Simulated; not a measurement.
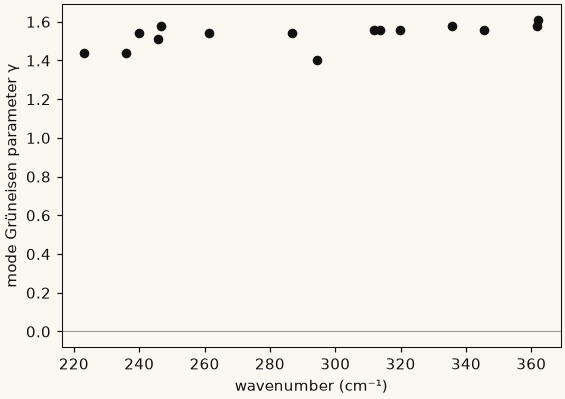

The figure shows the mode Grüneisen parameters against frequency for TiAl₂, space group Cmmm (No. 65).

The given structure:
```
CELL_PARAMETERS angstrom
1.93514 -5.97825 0.00000
1.93514 5.97825 0.00000
0.00000 0.00000 3.92661
ATOMIC_POSITIONS crystal
Ti 0.65611 0.34389 0.00000
Ti 0.34389 0.65611 0.00000
Al 0.00000 0.00000 0.00000
Al 0.82700 0.17300 0.50000
Al 0.17300 0.82700 0.50000
Al 0.50000 0.50000 0.50000
```

How it was computed, with an electronic-structure code: mode Grüneisen parameters, minus d ln(frequency) over d ln(volume), from cells at 0.98 and 1.02 times the rest volume with shape and atoms relaxed, modes matched by rank; plane waves with PAW datasets, Γ-centred k mesh. Level: LDA, no spin polarisation.

- wave cutoff: 420 eV
- k mesh: 10×10×10
- occupations: Fermi–Dirac
- smearing width: 0.15 eV
- phonon method: linear response
- q mesh: 1×1×1

What range do the mode Grüneisen parameters cover, and does any mode soften under pressure?

They run from 1.40 to 1.61; none is negative, so every mode shown stiffens under compression.

Caveats: bands taken in; metal sensitive to the k mesh.

Wall time of the runs: LDA fixed-volume relaxation (2 runs, 6 atoms), 24 to 25 s each; LDA cell relaxation (6 atoms), 55 s; LDA phonon run (3 runs), 2.7 to 5.6 min each. They ran on 2 threads of various Arm Neoverse and Intel Xeon processors. The times give a sense of scale, and aren't a controlled comparison. The hosts were shared, and the program was a development build.
